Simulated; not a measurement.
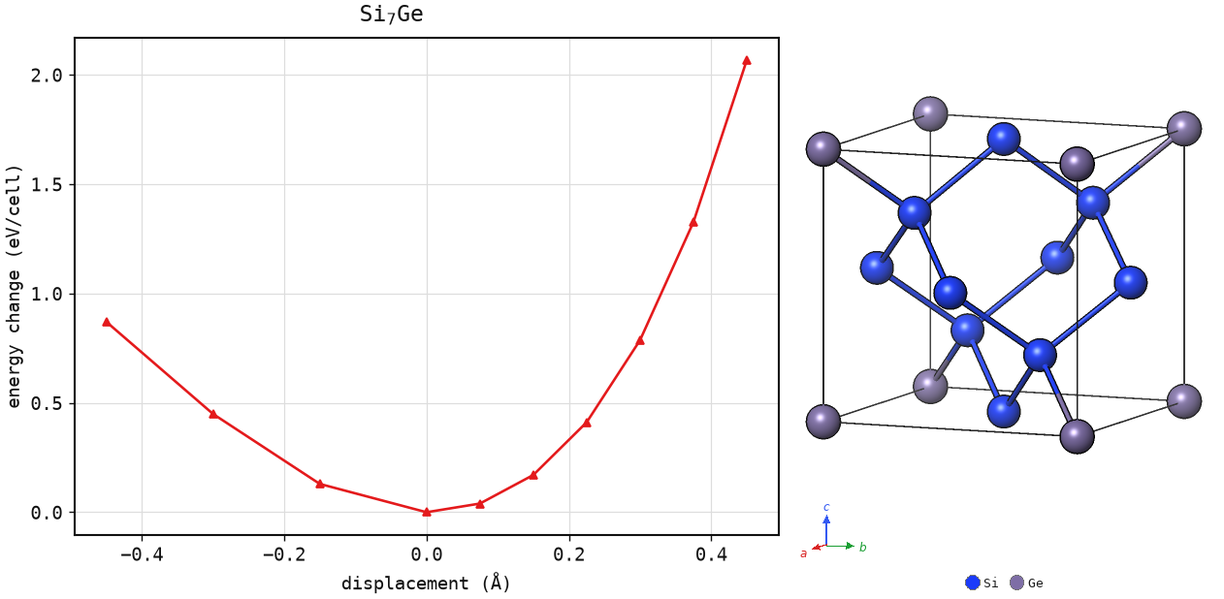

The plot gives the computed energy change against displacement for Si₇Ge, space group P-43m (No. 215). The cell is drawn beside the plot.

The given structure:
```yaml
crystal:
  lattice:
    - [5.46540, 0.00000, 0.00000]
    - [0.00000, 5.46540, 0.00000]
    - [0.00000, 0.00000, 5.46540]
  atoms:
    - { symbol: Si, position: [0.25262, 0.25262, 0.25262] }
    - { symbol: Si, position: [0.00000, 0.50000, 0.50000] }
    - { symbol: Si, position: [0.50000, 0.50000, 0.00000] }
    - { symbol: Si, position: [0.50000, 0.00000, 0.50000] }
    - { symbol: Si, position: [0.74738, 0.25262, 0.74738] }
    - { symbol: Si, position: [0.74738, 0.74738, 0.25262] }
    - { symbol: Si, position: [0.25262, 0.74738, 0.74738] }
    - { symbol: Ge, position: [0.00000, 0.00000, 0.00000] }
```

How it was computed, with an electronic-structure code: one atom of a crystal moved along a line, all else fixed, by plane-wave density functional theory with PAW datasets, free energies less that of the undisturbed cell, pressure positive in compression; scalar-relativistic. Level: r2SCAN, no spin polarisation.

- wave cutoff: 500 eV
- k mesh: 6×6×6
- occupations: Gaussian
- smearing width: 0.05 eV
- k shift: (0, 0, 0) (mesh steps)
- start: as given
- moved atom: 8
- direction: (0.5774, 0.5774, 0.5774) (Cartesian unit vector)

From this curve and the settings, what does the calculation give for the force along the direction (sum over moved atoms), pressure and gap on the k mesh at the same points?

The force along the direction (sum over moved atoms) falls from 3.0 eV/Å at displacement −0.450 Å to −11.4 eV/Å at 0.450 Å, and changes sign near 0.00 Å. The pressure goes from 1.178 GPa at displacement −0.450 Å to 3.423 GPa at 0.450 Å, not monotonically, with a low of 0.162 GPa at 0.000 Å. The gap on the k mesh stays open and runs from 0.253 eV at displacement −0.450 Å to 0.415 eV at 0.450 Å, with its largest value, 0.577 eV, at 0.000 Å.

| displacement (Å) | force along the direction (sum over moved atoms) (eV/Å) | pressure (GPa) | gap on the k mesh (eV) |
| --- | --- | --- | --- |
| −0.450 | 3.0 | 1.178 | 0.253 |
| −0.300 | 2.6 | 0.725 | 0.348 |
| −0.150 | 1.6 | 0.336 | 0.384 |
| 0.000 | 0.0 | 0.162 | 0.577 |
| 0.075 | −1.1 | 0.220 | 0.527 |
| 0.150 | −2.4 | 0.417 | 0.485 |
| 0.225 | −4.1 | 0.790 | 0.455 |
| 0.300 | −6.0 | 1.381 | 0.441 |
| 0.375 | −8.4 | 2.240 | 0.447 |
| 0.450 | −11.4 | 3.423 | 0.415 |

Caveats: reference crystal is not relaxed.

Time and hardware: 10 of the runs behind this (r2SCAN single point; inputs of 8 atoms) took 5.3 to 7.5 s of wall time each (median 7.1 s), on 2 threads of Intel Xeon 6975P-C (Granite Rapids). Launch command: `dft run input.yaml --threads 2 --pin off --max-ram 5120MiB --backend cpu --events-out ev --progress --plain --runs-dir out`. The hosts were shared, and the program was a development build.
